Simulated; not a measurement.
## W: a changed input and its effect

System: W (Pm-3m, 1 atom in the cell).
Method of run 1: DFT PBE, scalar-relativistic, plane waves, PAW, no spin polarisation.

The structure derives from an entry of the Crystallography Open Database. Text and figures count atoms from 1; the logs count them from 0 in places.

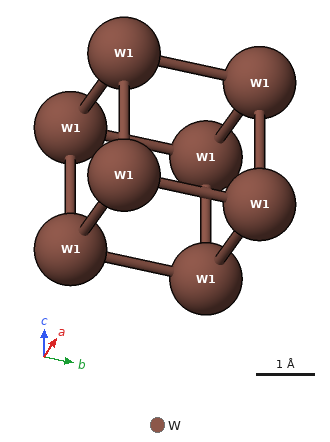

Figure 1. The structure as given in the input (ball-and-stick view of the cell of the calculation, seen at an oblique angle; atoms are numbered from 1 in the order of the input). Near neighbours in the crystal (not all of them lie inside the picture): W has 6 W at 2.54 Å.

### Input, run 1
```yaml
crystal:
  lattice:
    - [-0.8451852334, 1.6903704669, 1.6903704669]
    - [1.6903704669, -0.8451852334, 1.6903704669]
    - [1.6903704669, 1.6903704669, -0.8451852334]
  atoms:
    - { symbol: W, position: [0.0, 0.0, 0.0] }
basis:
  ecutwfc: 420
kpoints:
  mp_grid: { grid: [24, 24, 24] }
hamiltonian:
  xc: pbe
scf:
  occupations: { method: gaussian, width: 0.15 }
output:
  forces: true
  stress: true
  eigenvalues: true
  write_density: true
  write_potential: true
  elf: true
  volumetric_format: npy
```

Launched with:
```bash
dft run input.yaml --threads 1 --pin off --max-ram 2560MiB --backend cpu --events-out ev --progress --plain --runs-dir out
```

Hardware: 1 thread of Arm Neoverse V2, 24 GiB of memory available, shared host.

### Output, shortened to warnings, some set-up lines, iterations and results (run 1)
```
Basis set: ecut = 420 eV, 305 PW (Γ), exchange–correlation on 36×36×36 points (8 copies of the dense FFT grid, shifted against one another)
Symmetry: 48 space group operations
k-points: 455 of 13824
Initial density: superposition of atomic densities (neutral atoms: chi_scale 0, normalization atom), corrected by the library's trained network
[...]
SCF iter   1: F=—  HF=-10383.195943 eV  |F-HF|=—  |Δ(HF+E_count)|=         —  Δρ=4.23e-3  dr2=1.42e-3  ethr=1.77e-3  ⟨swp⟩=5.0  Hψ=26852  notcnv=0
SCF iter   2: F=—  HF=-10383.195983 eV  |F-HF|=—  |Δ(HF+E_count)|=   3.98e-5  Δρ=2.58e-3  dr2=4.92e-4  ethr=1.02e-5  ⟨swp⟩=1.9  Hψ=9497  notcnv=0
SCF iter   3: F=—  HF=-10383.196213 eV  |F-HF|=—  |Δ(HF+E_count)|=   2.30e-4  Δρ=3.73e-4  dr2=2.24e-5  ethr=3.51e-6  ⟨swp⟩=1.7  Hψ=5577  notcnv=0
SCF iter   4: F=—  HF=-10383.196181 eV  |F-HF|=—  |Δ(HF+E_count)|=   3.21e-5  Δρ=1.18e-4  dr2=1.01e-6  ethr=1.60e-7  ⟨swp⟩=2.7  Hψ=7330  notcnv=0
SCF iter   5: F=—  HF=-10383.196181 eV  |F-HF|=—  |Δ(HF+E_count)|=   3.34e-7  Δρ=4.33e-5  dr2=2.63e-7  ethr=7.21e-9  ⟨swp⟩=2.0  Hψ=8007  notcnv=0
SCF iter   6: F=-10383.196181 eV  HF=-10383.196181 eV  |F-HF|=1.13e-8  |Δ(HF+E_count)|=   1.15e-7  Δρ=9.76e-6  dr2=1.36e-8  ethr=7.14e-10  ⟨swp⟩=9.5  Hψ=32246  notcnv=0
SCF 1 converged in 6 iterations: F = -10383.196181 eV  dr2 = 1.36e-8
SCF converged after 6 iterations
Free energy (F): -10383.196181 eV
Harris-Foulkes:  -10383.196181 eV  (|F-HF|=1.13e-8)
Internal energy: -10383.185010 eV  (E = F + TS)
E sigma→0 (E₀):  -10383.190595 eV
Entropy (-TS):   -0.011171 eV (-11.171 meV/atom)
Fermi energy:    21.837252 eV
--- Per-component energies (eV) ---
  E_band       = -90.822395
  E_kinetic    = 453.643219
  E_local      = -678.474354  (includes V_loc(G=0)·N_el)
  E_nonlocal   = 3.765132
  E_hartree    = 247.785972
  E_xc         = -267.341620
  E_vxc        = -239.415076  (∫ρ·V_xc dr)
  E_paw        = -8563.463443  (= ΣΔE_a)
  E_vpaw       = -125.909623  (= ΣTr[D̂ρ^β])
  E_aug_tail   = -0.000065  (compensation charges beyond the density's cutoff)
  E_ewald      = -1579.099850
  E_smearing   = -0.011171  (= −TS)
  E_closure    = -0.000000  (closes the sum)
  Σ components = -10383.196181   (vs F -10383.196181, Δ=0.00e0)
--- Forces (eV/Å), atoms counted from 1 ---
  atom   1  W     -0.00000000    -0.00000000    -0.00000000
  max |Σ_I F_I| component: 1.44e-32 eV/Å
--- Stress (GPa, compression-positive) ---
       32.431093       0.000000      -0.000000
        0.000000      32.431093      -0.000000
       -0.000000      -0.000000      32.431093
  P = ⅓ Tr σ = 32.4311 GPa (324.311 kbar)
```

For run 2 the input was changed thus:
```diff
+  mixing: { algorithm: anderson, beta: 0.001, ndim: 1 }
+  max_iter: 100
-  write_density: true
-  write_potential: true
-  elf: true
-  volumetric_format: npy
```

What does this change do to the results?

Both reach the same energy, so the change doesn't alter the result. The SCF takes 35 iterations against 6. On the same kind of shared host run 2 took about 3.7 times as long.

### Output, shortened to warnings, some set-up lines, iterations and results (run 2)
```
Basis set: ecut = 420 eV, 305 PW (Γ), exchange–correlation on 36×36×36 points (8 copies of the dense FFT grid, shifted against one another)
Symmetry: 48 space group operations
k-points: 455 of 13824
Initial density: superposition of atomic densities (neutral atoms: chi_scale 0, normalization atom), corrected by the library's trained network
[...]
SCF iter   1: F=—  HF=-10383.195943 eV  |F-HF|=—  |Δ(HF+E_count)|=         —  Δρ=4.23e-3  dr2=1.42e-3  ethr=1.77e-3  ⟨swp⟩=5.0  Hψ=26852  notcnv=0
SCF iter   2: F=—  HF=-10383.195626 eV  |F-HF|=—  |Δ(HF+E_count)|=   3.18e-4  Δρ=4.21e-3  dr2=1.34e-3  ethr=1.02e-5  ⟨swp⟩=1.8  Hψ=9344  notcnv=0
SCF iter   3: F=—  HF=-10383.195629 eV  |F-HF|=—  |Δ(HF+E_count)|=   3.74e-6  Δρ=4.21e-3  dr2=1.34e-3  ethr=9.60e-6  ⟨swp⟩=1.0  Hψ=4966  notcnv=0
SCF iter   4: F=—  HF=-10383.195630 eV  |F-HF|=—  |Δ(HF+E_count)|=   1.05e-6  Δρ=4.21e-3  dr2=1.34e-3  ethr=9.59e-6  ⟨swp⟩=1.0  Hψ=4966  notcnv=0
SCF iter   5: F=—  HF=-10383.195631 eV  |F-HF|=—  |Δ(HF+E_count)|=   1.02e-6  Δρ=4.20e-3  dr2=1.34e-3  ethr=9.57e-6  ⟨swp⟩=1.0  Hψ=4966  notcnv=0
[... 26 lines ...]
SCF iter  32: F=—  HF=-10383.196208 eV  |F-HF|=—  |Δ(HF+E_count)|=   5.86e-4  Δρ=5.96e-4  dr2=6.14e-5  ethr=7.14e-6  ⟨swp⟩=3.0  Hψ=42335  notcnv=0
SCF iter  33: F=—  HF=-10383.196181 eV  |F-HF|=—  |Δ(HF+E_count)|=   2.69e-5  Δρ=5.19e-5  dr2=1.38e-7  ethr=4.38e-7  ⟨swp⟩=2.1  Hψ=24866  notcnv=0
SCF iter  34: F=-10383.196181 eV  HF=-10383.196181 eV  |F-HF|=1.00e-10  |Δ(HF+E_count)|=   5.21e-8  Δρ=1.23e-6  dr2=2.24e-10  ethr=7.14e-10  ⟨swp⟩=3.0  Hψ=16333  notcnv=0
SCF iter  35: F=-10383.196181 eV  HF=-10383.196181 eV  |F-HF|=9.28e-11  |Δ(HF+E_count)|=  5.46e-12  Δρ=1.23e-6  dr2=2.24e-10  ethr=1.60e-12  ⟨swp⟩=1.0  Hψ=16831  notcnv=0
SCF 1 converged in 35 iterations: F = -10383.196181 eV  dr2 = 2.24e-10
SCF converged after 35 iterations
Free energy (F): -10383.196181 eV
Harris-Foulkes:  -10383.196181 eV  (|F-HF|=9.28e-11)
Internal energy: -10383.185010 eV  (E = F + TS)
E sigma→0 (E₀):  -10383.190595 eV
Entropy (-TS):   -0.011171 eV (-11.171 meV/atom)
Fermi energy:    21.837336 eV
--- Per-component energies (eV) ---
  E_band       = -90.820392
  E_kinetic    = 453.641981
  E_local      = -678.471499  (includes V_loc(G=0)·N_el)
  E_nonlocal   = 3.764663
  E_hartree    = 247.784228
  E_xc         = -267.341426
  E_vxc        = -239.414875  (∫ρ·V_xc dr)
  E_paw        = -8563.463041  (= ΣΔE_a)
  E_vpaw       = -125.909330  (= ΣTr[D̂ρ^β])
  E_aug_tail   = -0.000065  (compensation charges beyond the density's cutoff)
  E_ewald      = -1579.099850
  E_smearing   = -0.011171  (= −TS)
  E_closure    = -0.000000  (closes the sum)
  Σ components = -10383.196181   (vs F -10383.196181, Δ=0.00e0)
--- Forces (eV/Å), atoms counted from 1 ---
  atom   1  W      0.00000000     0.00000000     0.00000000
  max |Σ_I F_I| component: 2.63e-31 eV/Å
--- Stress (GPa, compression-positive) ---
       32.431741       0.000000      -0.000000
        0.000000      32.431741      -0.000000
       -0.000000      -0.000000      32.431741
  P = ⅓ Tr σ = 32.4317 GPa (324.317 kbar)
```

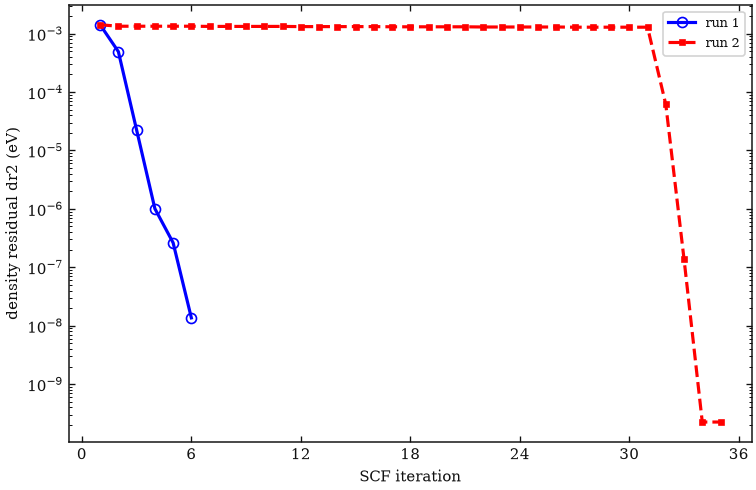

Figure 2. Convergence of the two runs: density residual dr2 against the SCF iteration. Run 1 takes 6 iterations in all, and run 2 takes 35.

### The two runs side by side

```tsv
quantity	run 1	run 2
outcome	converged	converged
free energy per atom (eV)	−10383.1962	−10383.1962
energy per atom, smearing taken to zero (eV)	−10383.1906	−10383.1906
gap on the mesh (eV)	0.00	0.00
pressure (GPa)	32.43	32.43
largest force (eV/Å)	0.000	0.000
SCF iterations	6	35
irreducible k-points	455	455
plane waves at Γ	305	305
wall time (shared host)	5.2 s	19 s
```

For run 1: Spin–orbit coupling is left out, which matters for W. The cell is under a pressure of 32 GPa at this level, so it is not at its volume of zero pressure. For run 2: This input holds a deliberate fault: mixing far too weak (`scf.mixing`). It hardly changed the energy here: the run converged to that of the sound run within 1 meV per atom.
